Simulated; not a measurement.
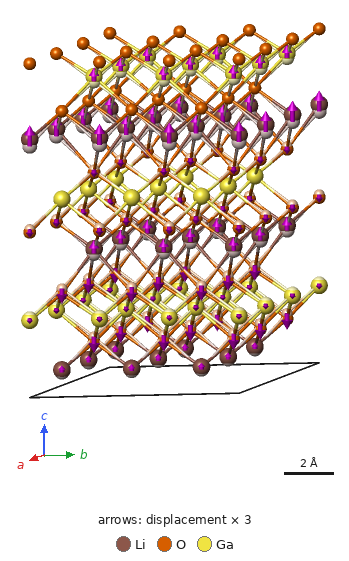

A relaxation of a slab of composition LiGaO₂ (cut from the R-3m phase). The starting structure is drawn faded, the final one solid; purple arrows show the displacements, 3 times their true length.

Style: ball-and-stick. Shown: the 3 × 3 repeat of the cell, outlined in the plane, without the vacuum, slightly off an axis.

Case: (0 0 1) slab, atoms relaxed. The slab is the (0 0 1) face of LiGaO2.

Computed with an electronic-structure code, DFT PBEsol, scalar-relativistic, plane waves, PAW.

Input
```yaml
crystal:
  lattice:
    - [2.9127114187, 0.0, 0.0]
    - [-1.4563557093, 2.5224820825, 0.0]
    - [0.0, 0.0, 28.1140701667]
  atoms:
    - { symbol: Li, position: [0.6666666667, 0.3333333333, 0.266770338] }
    - { symbol: O, position: [0.3333333333, 0.6666666667, 0.3137308693] }
    - { symbol: Ga, position: [0.0, 0.0, 0.3523403139] }
    - { symbol: O, position: [0.6666666667, 0.3333333333, 0.3909497584] }
    - { symbol: Li, position: [0.3333333333, 0.6666666667, 0.4379102898] }
    - { symbol: O, position: [0.0, 0.0, 0.4848708211] }
    - { symbol: Ga, position: [0.6666666667, 0.3333333333, 0.5234802657] }
    - { symbol: O, position: [0.3333333333, 0.6666666667, 0.5620897102] }
    - { symbol: Li, position: [0.0, 0.0, 0.6090502416] }
    - { symbol: O, position: [0.6666666667, 0.3333333333, 0.6560107729] }
    - { symbol: Ga, position: [0.3333333333, 0.6666666667, 0.6946202175] }
    - { symbol: O, position: [0.0, 0.0, 0.733229662] }
basis:
  ecutwfc: 420
kpoints:
  mp_grid: { grid: [9, 9, 1] }
hamiltonian:
  xc: pbesol
scf:
  occupations: { method: gaussian, width: 0.05 }
output:
  forces: true
  eigenvalues: true
relax:
  adjacent_minimum: "off"
  f_tol: 0.02
  max_steps: 60
efield:
  axis: 3
  dipole_correction: true
```

**Describe the change and its energy.**

Li9 moves most relative to the layer's centre: 0.29 Å along the normal (+c). Largest moves by element: Li 0.29 Å, O 0.23 Å, Ga 0.19 Å. The cell stays as it was. Near-neighbour distances that change, for instance: O4–Li5 2.138 → 2.407 Å, O8–Li9 2.138 → 2.404 Å, Li1–O2 2.138 → 1.955 Å, O10–Ga11 2.002 → 2.121 Å. Among the angles between lasting bonds that change: O8–Li9–O10 180.0° → 165.4°, O4–Li5–O4 85.9° → 74.5°, Li5–O4–Li5 85.9° → 74.5°. Over 6 accepted moves (7 points after the start) the energy falls by 0.585 eV per cell of the calculation. Largest force component: 1.9 eV/Å at the start, 0.0047 eV/Å at the end. The line search rejected the trial step at point 3 of the run, counted from 0. The run may lie on a higher electronic state than the lowest, so the end point isn't shown to be the ground-state structure.

Timing: the PBEsol relaxation behind this (12 atoms in its input) needed 3.7 min of wall time on one thread (processor not recorded). The program was a development build.
